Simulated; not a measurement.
## What a change does: single-point calculation on WSi$_{6}$

System: WSi$_{6}$ (slab, 7 atoms in the cell).
Method of the first run: DFT PBEsol, scalar-relativistic, plane waves, PAW, spin-polarised.

The structure derives from a Materials Project entry. Text and figures count atoms from 1; the logs count them from 0 in places.

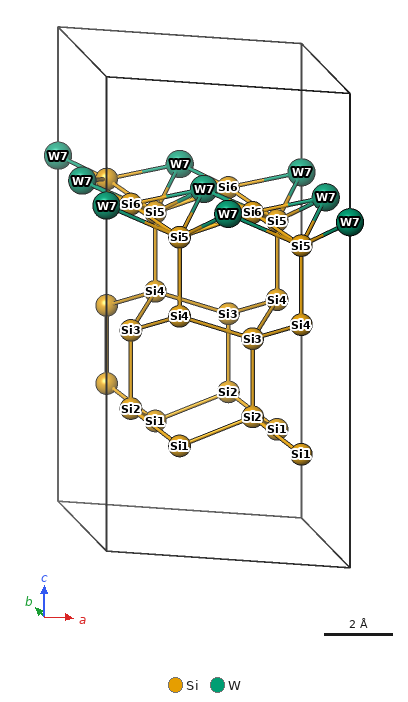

Figure 1. The structure (ball-and-stick view of the 2 × 2 repeat of the cell, with the vacuum cut short, seen slightly off an axis; atoms are numbered from 1 in the order of the input). An atom can appear more than once, as a periodic image. Near neighbours in the periodic cell (some may lie outside the picture): Si has 3 Si at 2.35 Å; Si has 4 Si at 2.34 to 2.39 Å; Si has 4 Si at 2.31 to 2.39 Å and 3 W at 2.44 Å; Si has 3 Si at 2.31 Å and 3 W at 2.24 Å; W has 6 Si at 2.24 to 2.44 Å.

## Input file, the first run
```yaml
crystal:
  lattice:
    - [3.8248883545, 0.0, 0.0]
    - [-1.9124441773, 3.3124504817, 0.0]
    - [0.0, 0.0, 26.1211317213]
  atoms:
    - { symbol: Si, position: [0.6666666667, 0.3333333333, 0.325407034] }
    - { symbol: Si, position: [0.3333333333, 0.6666666667, 0.3559122531] }
    - { symbol: Si, position: [0.3333333333, 0.6666666667, 0.44646421] }
    - { symbol: Si, position: [0.6666666667, 0.3333333333, 0.4756407863] }
    - { symbol: Si, position: [0.6666666667, 0.3333333333, 0.5672640819] }
    - { symbol: Si, position: [0.3333333333, 0.6666666667, 0.592936641] }
    - { symbol: W, position: [1.0, 1.0, 0.6071945718], spin: 4.0 }
basis:
  ecutwfc: 420
kpoints:
  mp_grid: { grid: [9, 9, 1] }
hamiltonian:
  xc: pbesol
scf:
  occupations: { method: gaussian, width: 0.05 }
output:
  forces: true
  stress: true
  eigenvalues: true
  populations: true
  write_density: true
  write_potential: true
  elf: true
  volumetric_format: npy
magnetization:
  spin_polarized: true
efield:
  axis: 3
  dipole_correction: true
  ramp_width: 0.04
```

Command:
```bash
dft run input.yaml --threads 1 --pin off --max-ram 2560MiB --backend cpu --events-out ev --progress --plain --runs-dir out
```

Hardware: 1 thread of Arm Neoverse V2, 24 GiB of memory available, shared host.

## Output, shortened to warnings, some set-up lines, iterations and results (the first run)
```
WARN: The output density's exchange-correlation potential varies sharply where the density is thin. Do not read a vacuum level from v_tot or v_xc, or from such a field of the output density. On a cell that repeats whose density bears no net charge and no dipole along the vacuum's axis use v_es (v_loc + v_h of the components); under efield.dipole_correction with no amplitude use v_es + v_field, …
Basis set: ecut = 420 eV, 6459 PW (Γ), exchange–correlation on 54×54×360 points (8 copies of the dense FFT grid, shifted against one another)
Symmetry: 6 space group operations
k-points: 12 of 81 (time reversal used)
Initial density: superposition of atomic densities (neutral atoms: chi_scale 0, normalization atom)
[...]
SCF iter   1: F=—  HF=-13982.390667 eV  |F-HF|=—  |Δ(HF+E_count)|=         —  Δρ=3.44e-2 (↑3.03e-2 ↓3.44e-2)  dr2=2.17e1  dr2_m=2.18e0  M=0.485 μB ∫|m|=0.677 μB  β_m=0.34  …
SCF iter   2: F=—  HF=-13981.173961 eV  |F-HF|=—  |Δ(HF+E_count)|=    1.22e0  Δρ=2.31e-2 (↑2.12e-2 ↓2.31e-2)  dr2=1.24e1  dr2_m=1.00e0  M=0.388 μB ∫|m|=0.645 μB  β_m=0.30  …
SCF iter   3: F=—  HF=-13980.213997 eV  |F-HF|=—  |Δ(HF+E_count)|=   9.60e-1  Δρ=9.81e-3 (↑9.81e-3 ↓9.62e-3)  dr2=1.88e1  dr2_m=1.45e-2  M=-0.068 μB ∫|m|=0.153 μB  β_m=0.42  …
SCF iter   4: F=—  HF=-13979.895797 eV  |F-HF|=—  |Δ(HF+E_count)|=   3.18e-1  Δρ=4.40e-3 (↑4.40e-3 ↓3.92e-3)  dr2=8.09e-1  dr2_m=9.09e-3  M=0.175 μB ∫|m|=0.401 μB  β_m=0.47  …
SCF iter   5: F=—  HF=-13979.846842 eV  |F-HF|=—  |Δ(HF+E_count)|=   4.90e-2  Δρ=3.59e-3 (↑3.59e-3 ↓2.67e-3)  dr2=3.11e-1  dr2_m=1.32e-2  M=-0.012 μB ∫|m|=0.288 μB  β_m=0.30  …
[... 38 lines ...]
SCF iter  44: F=—  HF=-13979.885620 eV  |F-HF|=—  |Δ(HF+E_count)|=   2.89e-8  Δρ=2.53e-6 (↑2.53e-6 ↓2.08e-6)  dr2=9.33e-8  dr2_m=6.18e-9  M=0.841 μB ∫|m|=0.881 μB  β_m=1.00  …
SCF iter  45: F=—  HF=-13979.885620 eV  |F-HF|=—  |Δ(HF+E_count)|=   5.56e-8  Δρ=2.22e-6 (↑1.44e-6 ↓2.22e-6)  dr2=5.37e-8  dr2_m=5.37e-9  M=0.841 μB ∫|m|=0.880 μB  β_m=1.00  …
SCF iter  46: F=—  HF=-13979.885620 eV  |F-HF|=—  |Δ(HF+E_count)|=   1.86e-8  Δρ=4.25e-7 (↑3.73e-7 ↓4.25e-7)  dr2=2.59e-9  dr2_m=1.34e-10  M=0.841 μB ∫|m|=0.881 μB  β_m=1.00  …
SCF iter  47: F=-13979.885620 eV  HF=-13979.885620 eV  |F-HF|=8.73e-11  |Δ(HF+E_count)|=   1.05e-9  Δρ=2.45e-7 (↑2.45e-7 ↓2.36e-7)  dr2=9.28e-10  dr2_m=2.77e-11  M=0.841 μB …
SCF 1 converged in 47 iterations: F = -13979.885620 eV  dr2 = 9.28e-10
at 4 of the mixer's solves, the last at iteration 31, it left a direction of its history that read negative out of its fit and stepped the other way along it
WARN: The output density's exchange-correlation potential varies sharply where the density is thin. Do not read a vacuum level from v_tot or v_xc, or from such a field of the output density. On a cell that repeats whose density bears no net charge and no dipole along the vacuum's axis use v_es …
this state was not tested for a lower state beside it, because the mixer in use, unlike msr1, does not test its closes by its own steps (another_mixer; see scf.mixing.algorithm and scf.lower_state_search)
SCF converged after 47 iterations
[...]
```

The input of the second run differs as follows (lines with − go, lines with + come):
```diff
-    - { symbol: W, position: [1.0, 1.0, 0.6071945718], spin: 4.0 }
+    - { symbol: W, position: [1.0, 1.0, 0.63016448], spin: 4.0 }
```

How does the second run compare with the first run?

With the same functional and potentials, the second run lies 40.0 meV per atom lower. The net moment of the cell goes from 0.84 to 0.15 μB. The largest force goes from 3.984 to 1.515 eV/Å. The work function goes from 4.35 to 4.27 eV.

## Output, shortened to warnings, some set-up lines, iterations and results (the second run)
```
WARN: The output density's exchange-correlation potential varies sharply where the density is thin. Do not read a vacuum level from v_tot or v_xc, or from such a field of the output density. On a cell that repeats whose density bears no net charge and no dipole along the vacuum's axis use v_es (v_loc + v_h of the components); under efield.dipole_correction with no amplitude use v_es + v_field, …
Basis set: ecut = 420 eV, 6459 PW (Γ), exchange–correlation on 54×54×360 points (8 copies of the dense FFT grid, shifted against one another)
Symmetry: 6 space group operations
k-points: 12 of 81 (time reversal used)
Initial density: superposition of atomic densities (neutral atoms: chi_scale 0, normalization atom)
[...]
SCF iter   1: F=—  HF=-13982.800630 eV  |F-HF|=—  |Δ(HF+E_count)|=         —  Δρ=3.21e-2 (↑3.21e-2 ↓2.80e-2)  dr2=9.78e0  dr2_m=1.94e0  M=0.441 μB ∫|m|=1.083 μB  β_m=0.34  …
SCF iter   2: F=—  HF=-13981.415126 eV  |F-HF|=—  |Δ(HF+E_count)|=    1.39e0  Δρ=2.25e-2 (↑2.25e-2 ↓1.95e-2)  dr2=4.88e0  dr2_m=9.72e-1  M=0.253 μB ∫|m|=1.025 μB  β_m=0.59  …
SCF iter   3: F=—  HF=-13980.185485 eV  |F-HF|=—  |Δ(HF+E_count)|=    1.23e0  Δρ=4.27e-3 (↑4.27e-3 ↓3.09e-3)  dr2=9.45e-1  dr2_m=1.57e-2  M=0.083 μB ∫|m|=0.949 μB  β_m=0.71  …
SCF iter   4: F=—  HF=-13980.158939 eV  |F-HF|=—  |Δ(HF+E_count)|=   2.65e-2  Δρ=1.76e-3 (↑1.76e-3 ↓1.74e-3)  dr2=1.13e-1  dr2_m=2.40e-3  M=0.137 μB ∫|m|=1.079 μB  β_m=0.65  …
SCF iter   5: F=—  HF=-13980.154176 eV  |F-HF|=—  |Δ(HF+E_count)|=         —  Δρ=9.27e-4 (↑7.37e-4 ↓9.27e-4)  dr2=6.24e-3  dr2_m=1.65e-3  M=0.121 μB ∫|m|=1.164 μB  β_m=0.65  …
[... 11 lines ...]
SCF 1 converged in 16 iterations: F = -13980.165822 eV  dr2 = 2.65e-9
SCF iter   1: F=—  HF=-13980.165822 eV  |F-HF|=—  |Δ(HF+E_count)|=         —  Δρ=2.07e-7 (↑2.07e-7 ↓1.70e-7)  dr2=2.65e-9  dr2_m=3.42e-11  M=0.146 μB ∫|m|=1.610 μB  …
SCF iter   2: F=—  HF=-13980.440271 eV  |F-HF|=—  |Δ(HF+E_count)|=   2.74e-1  Δρ=9.55e-3 (↑9.55e-3 ↓2.88e-3)  dr2=1.36e1  dr2_m=4.24e-2  M=0.571 μB ∫|m|=1.112 μB  …
SCF iter   3: F=—  HF=-13980.170334 eV  |F-HF|=—  |Δ(HF+E_count)|=   2.70e-1  Δρ=7.99e-4 (↑6.36e-4 ↓7.99e-4)  dr2=1.91e-1  dr2_m=4.60e-4  M=0.271 μB ∫|m|=1.809 μB  …
SCF iter   4: F=—  HF=-13980.166324 eV  |F-HF|=—  |Δ(HF+E_count)|=   4.01e-3  Δρ=4.28e-4 (↑4.28e-4 ↓2.53e-4)  dr2=2.23e-2  dr2_m=4.15e-5  M=0.172 μB ∫|m|=1.619 μB  …
an SCF along what the orbitals of the run's state read of its open shells (or to have them read: on a GPU, or by another smearing), with the run's symmetry operations kept, reached no lower state that the run goes on to. This is no proof of a minimum
WARN: The output density's exchange-correlation potential varies sharply where the density is thin. Do not read a vacuum level from v_tot or v_xc, or from such a field of the output density. On a cell that repeats whose density bears no net charge and no dipole along the vacuum's axis use v_es …
SCF converged after 16 iterations
Magnetization: 0.1458 μB (19.0729 up, 18.9271 down)
[...]
```

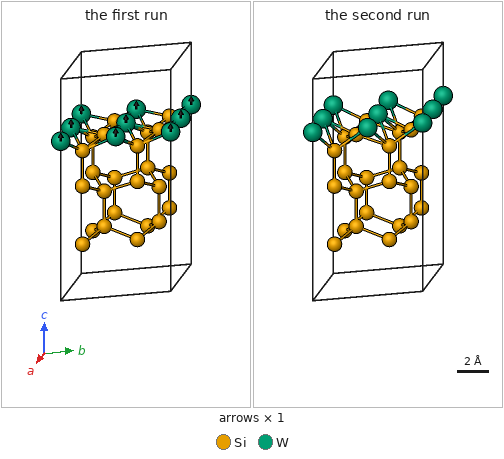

Figure 2. The two input geometries at one scale (ball-and-stick view of the 2 × 2 repeat of the cell, with the vacuum cut short, seen slightly off an axis). The black arrows on the first give the shifts of the atoms relative to the cell, at true length. The largest move is that of the W atom, 0.60 Å. Si stays in place. The lattice vectors keep their values. Among the contacts that change: Si–W 2.442 → 2.752 Å, Si–W 2.239 → 2.413 Å.

## The two runs side by side

| quantity | the first run | the second run |
| --- | --- | --- |
| outcome | converged | converged |
| free energy per atom (eV) | −1997.1265 | −1997.1665 |
| energy per atom, smearing taken to zero (eV) | −1997.1263 | −1997.1662 |
| gap on the mesh (eV) | 0.00 | 0.00 |
| net moment of the cell (μB) | 0.84 | 0.15 |
| absolute moment of the cell (μB) | 0.88 | 1.61 |
| work function (eV) | 4.35 | 4.27 |
| largest force (eV/Å) | 3.984 | 1.515 |
| SCF iterations | 47 | – |
| irreducible k-points | 12 | 12 |
| plane waves at Γ | 6459 | 6459 |
| wall time (shared host) | 88 s | 89 s |

For both runs: Spin–orbit coupling is left out, which matters for W. For the first run: Warnings: no lower state was ruled out; the exchange-correlation potential is rough where the density is thin. For the second run: Warnings: the exchange-correlation potential is rough where the density is thin.
